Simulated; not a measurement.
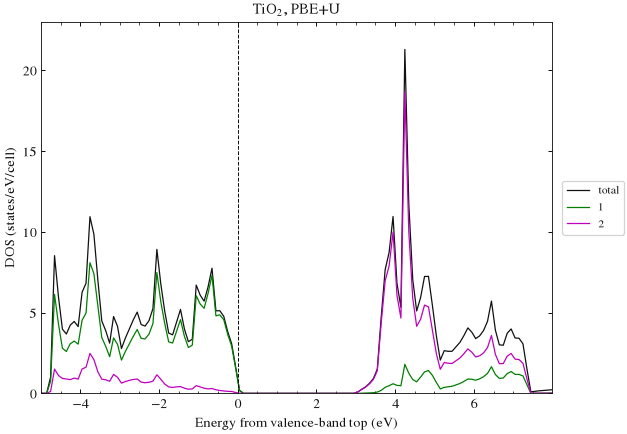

Density of states. Energies are counted from the top of the valence band. The partial curves are projected on Löwdin-orthogonalised atomic shells.

The material is anatase TiO2, space group I4_1/amd (No. 141), 6 atoms in the primitive cell; a = 3.784 Å, c = 9.515 Å (tetragonal axes).

PBE, Ti d U = 6 eV, built-in PAW, no spin polarisation, no spin-orbit coupling, 10×10×10 k mesh in the self-consistent step, 420 eV cutoff, Fermi-Dirac smearing of 0.05 eV.

> Assign each number in the legend. The candidates: O p, Ti d.

1 is O p; 2 is Ti d.

> Is there a gap at the Fermi level, and how wide?

There is a gap; over the k points computed it is 2.97 eV.

The density of states comes from the program's own step for it, whose mesh and broadening can differ from those of the self-consistent step. The cell is at 11 GPa in this functional.

Cost: a run of the calculation behind this (6 atoms in its input) took 14 s on 2 threads of Intel Xeon 6975P-C (Granite Rapids), with a peak memory of 1 GiB. The host was shared with other jobs. The program was a development build.
